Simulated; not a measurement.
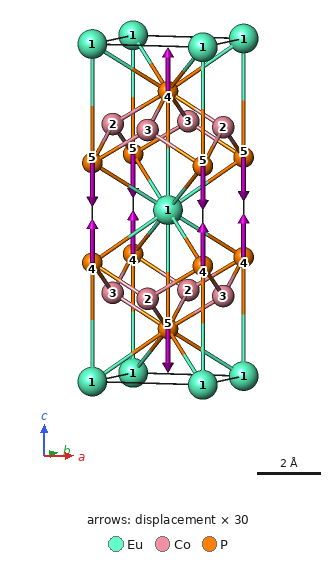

This is a relaxation of crystalline EuCo$_{2}$P$_{2}$ (set up in I4/mmm). The starting structure is drawn; purple arrows show the displacements (the part carried along by the change of the cell is left out), 30 times their true length.

A ball-and-stick model of the conventional cell (2 times the calculation's cell), seen from a free direction. Lengths and directions refer to the drawn axes.

The run lets cell and atoms move.

Level of theory: Kohn-Sham DFT of a periodic cell, PBE, built-in PAW.

The input:
```yaml
crystal:
  lattice:
    - [-1.8907567861, 1.8907567861, 5.4349555715]
    - [1.8907567861, -1.8907567861, 5.4349555715]
    - [1.8907567861, 1.8907567861, -5.4349555715]
  atoms:
    - { symbol: Eu, position: [0.0, 0.0, 0.0], spin: 7.0 }
    - { symbol: Co, position: [0.25, 0.75, 0.5], spin: 2.0 }
    - { symbol: Co, position: [0.75, 0.25, 0.5], spin: 2.0 }
    - { symbol: P, position: [0.35210118, 0.35210118, 0.0] }
    - { symbol: P, position: [0.64789882, 0.64789882, 0.0] }
hamiltonian:
  xc: pbe
  pseudopotentials: { kind: paw }
magnetization:
  spin_polarized: true
kpoints:
  mp_grid: { grid: [10, 10, 10] }
scf:
  occupations: { method: fermi_dirac, width: 0.05 }
output:
  forces: true
  stress: true
relax:
  f_tol: 0.01
  max_steps: 40
  cell: { stress_tol: 0.05 }
```

Launched with:
```bash
dft run input.yaml --threads 2 --pin off --max-ram 5632MiB --backend cpu --events-out ev --progress --plain --runs-dir out
```

Q: Atoms of which element are displaced furthest, and by how much?

A: Phosphorus: up to 0.048 Å, against 0.000 Å for europium.

Q: What did the optimiser do to the structure, and how much energy did it gain?

A: Over 5 accepted moves (6 points after the start) the energy falls by 6.2 meV per atom. The largest force component goes from 0.63 to 0.0019 eV/Å. The pressure goes from 1.35 to −0.02 GPa. The SCF was repeated once at an unchanged geometry on a basis and grid sized afresh for the cell, which shifted the energy by less than 0.05 meV per atom at most. The largest moves relative to the cell, 0.048 Å, are those of P4 and P5. P4 goes along +c. Eu and Co stay in place. The volume changes by −0.4 %, with a = b 3.782 → 3.753 Å (−0.7 %), c 10.870 → 10.988 Å (+1.1 %). Some distances before and after: Eu1–P4 3.827 → 3.916 Å, Eu1–P4 (another image) 3.120 → 3.087 Å, Co2–P4 2.192 → 2.211 Å. Bond angles that change, for instance: P4–Co3–P4 119.2° → 116.1°. The space group stays I4/mmm (No. 139).

Limits of the set-up: only the magnetic order of this start and cell was tried (total moment 7.6 μB per cell); 4f states are treated without a Hubbard U.

Run time: the PBE cell relaxation behind this (5 atoms in its input) took 91 s of wall time on 2 threads of Intel Xeon 6975P-C (Granite Rapids), with a peak memory of 1 GiB. The host was shared, and the program was a development build.
